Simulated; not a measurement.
**Geometry relaxation of Mo7Se13 (part 4 of 4)**

Continued. System: Mo7Se13 (defect cell, 40 atoms in the cell). Method: DFT PBE, scalar-relativistic, plane waves, PAW, spin-polarised; cutoff 420 eV, 2×2×2 k-mesh, Gaussian smearing of 0.01 eV, collinear spins. The structure derives from a Materials Project entry. It belongs to a series of runs on one base structure; here: Mo interstitial, charge +0, atoms relaxed at the host's cell, started again with a moment of 2 μB.

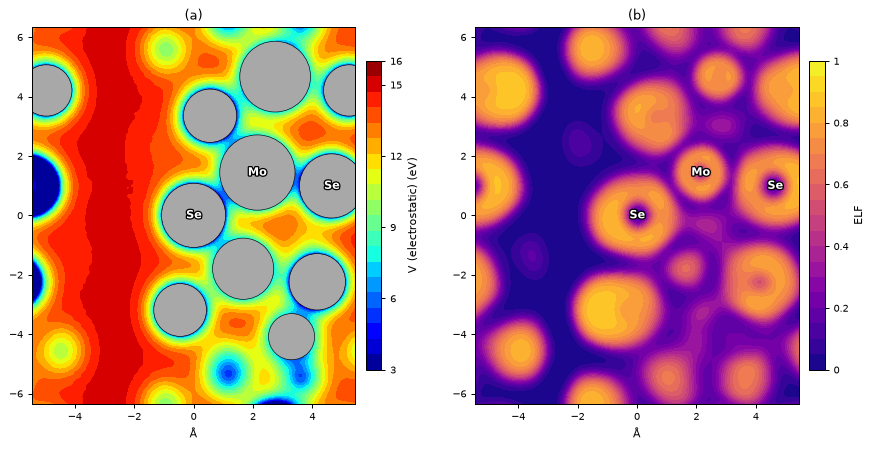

Fig. 1: (a) electrostatic potential (local pseudopotential plus Hartree) felt by an electron; (b) ELF on the (101) plane of the calculation cell. Grey discs, where drawn, cover atomic cores. The section cuts through Mo and Se sites. Mo–Se (2.54 Å): the ELF is about 0.50 at the midpoint. Mo–Se (2.59 Å): the ELF is about 0.50 at the midpoint. The strong features right at Mo lie inside the PAW spheres (semicore, d or f shells) and say nothing about bonding. Outside the cores the potential energy rises away from the atoms and is highest about 2.4 Å from the nearest atoms; outside the discs it spans about 12 eV, and its zero is arbitrary.

The PBE relaxation behind this (40 atoms in its input) took 5.7 min of wall time on 4 threads of Arm Neoverse V1, with a peak memory of 6 GiB. The command was `dft run input.yaml --threads 4 --pin off --max-ram 10240MiB --backend cpu --events-out ev --progress --plain --runs-dir out`. The machine was shared, and the program was a development build.
